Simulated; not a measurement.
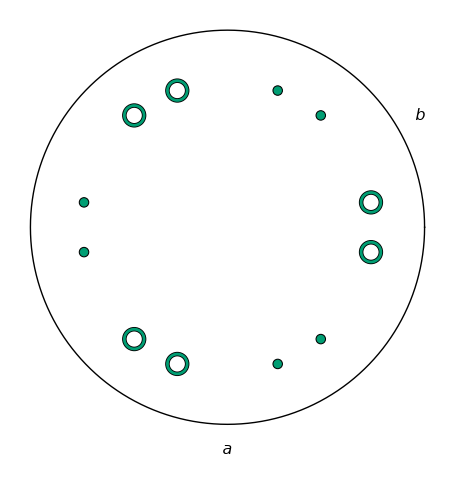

Stereographic projection: filled dots lie in the upper hemisphere, open rings in the lower. The c axis points at the viewer. The poles are all faces of one general form. Computed from the symmetry operations of a computed or model structure of composition La2SeO2.

**Which point group is this?**

-3m (D3d), order 12, trigonal system: one threefold axis, three twofold axes, three mirror planes, an inversion centre.

**Which physical properties does it allow?**

It is centrosymmetric, so neither piezoelectric nor pyroelectric; it is not chiral.

The run behind this (5 atoms in its input) needed 66 s on 2 threads (processor not recorded). The program was a development build.
